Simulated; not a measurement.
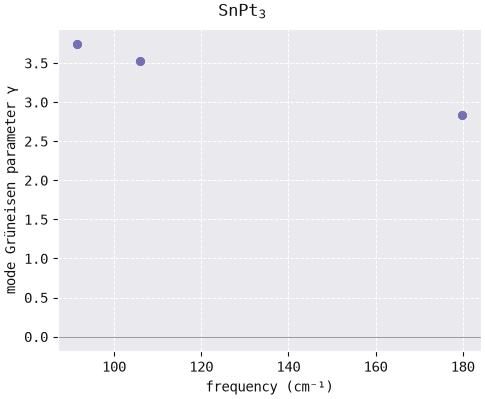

Computed with an electronic-structure code: mode Grüneisen parameters, minus d ln(frequency) over d ln(volume), from cells at 0.98 and 1.02 times the rest volume with shape and atoms relaxed, modes matched by rank; plane waves with PAW datasets, Γ-centred k mesh. Level: LDA, no spin polarisation.

- wave cutoff: 420 eV
- k mesh: 10×10×10
- occupations: Fermi–Dirac
- smearing width: 0.15 eV
- phonon method: linear response
- q mesh: 1×1×1

Structure:
```xyz
4
Lattice="3.9804 0.0000 0.0000 0.0000 3.9804 0.0000 0.0000 0.0000 3.9804" Properties=species:S:1:pos:R:3 pbc="T T T"
Sn    0.0000    0.0000    0.0000
Pt    0.0000    1.9902    1.9902
Pt    1.9902    0.0000    1.9902
Pt    1.9902    1.9902    0.0000
```

Figure. Mode Grüneisen parameters against frequency for SnPt₃, space group Pm-3m (No. 221).

They run from 2.83 to 3.75; none is negative, so every mode shown stiffens under compression.

Caveats: metal sensitive to the k mesh.

Input of one of the runs behind the figure:
```
crystal:
  lattice:
    - [3.980378862, 0.0, 0.0]
    - [0.0, 3.980378862, 0.0]
    - [0.0, 0.0, 3.980378862]
  atoms:
    - { symbol: Sn, position: [0.0, 0.0, 0.0] }
    - { symbol: Pt, position: [0.0, 0.5, 0.5] }
    - { symbol: Pt, position: [0.5, 0.0, 0.5] }
    - { symbol: Pt, position: [0.5, 0.5, 0.0] }
basis:
  ecutwfc: 420
kpoints:
  mp_grid: { grid: [10, 10, 10] }
hamiltonian:
  xc: lda
scf:
  occupations: { method: fermi_dirac, width: 0.15 }
output:
  eigenvalues: true
phonons:
  method: dfpt
  eigenvectors: true
```

Command:
```bash
dft run input.yaml --threads 1 --pin off --max-ram 3072MiB --backend cpu --events-out ev --progress --plain --runs-dir out
```

Wall time of the runs: LDA single point (2 runs, 4 atoms), 8.2 to 8.3 s each; LDA cell relaxation (4 atoms), 29 s; LDA phonon run (3 runs), 2.9 to 4.6 min each. They ran on one thread of Arm Neoverse V1 or Intel Xeon Platinum 8259CL (Skylake/Cascade Lake). Each time covers all that its run computed. The hosts were shared, so the times are rough. The program was a development build.
